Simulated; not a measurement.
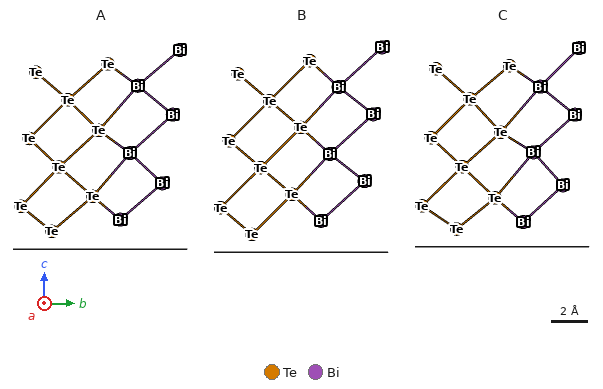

3 geometries from one relaxation of a slab of composition Bi₂Te₃ (cut from the R-3m phase), in shuffled order. A ball-and-stick model of the cell of the calculation, outlined in the plane, without the vacuum, seen along the a axis.

The slab is the (1 0 1) face of Bi2Te3.

Theory: DFT PBEsol, scalar-relativistic, plane waves, PAW. Settings: plane-wave cutoff 420 eV; k-point mesh 8 × 4 × 1; occupations gaussian; smearing width 0.1 eV; no spin polarisation; dipole correction; atoms relaxed in a fixed cell; force threshold 0.02 eV/Å; at most 60 steps.

Q: Order the frames from highest to lowest energy.

A: B, A, C. They are steps 0, 1, 5, at +1.122 eV per cell of the calculation, +0.236 eV per cell of the calculation relative to the last. The largest move relative to the structure's centre is that of a Te atom, 0.37 Å at 34° to the normal (+c side). By element the largest moves are Te 0.37 Å, Bi 0.27 Å. The cell doesn't change. Among the contacts that change: Bi–Te 3.115 → 3.546 Å, Te–Te 3.202 → 2.791 Å, Te–Te 3.202 → 2.902 Å, Bi–Te 3.115 → 3.401 Å. Among the angles between lasting bonds that change: Bi–Te–Te 177.9° → 167.4°, Te–Te–Bi 91.8° → 101.6°, Te–Bi–Bi 93.6° → 83.9°. The energy falls by 1.122 eV per cell of the calculation in 5 geometry steps. The largest force component goes from 1.2 to 0.016 eV/Å. The run took 7.4 min on 8 threads of Arm Neoverse V1 (shared host), peak memory 6.1 GiB.
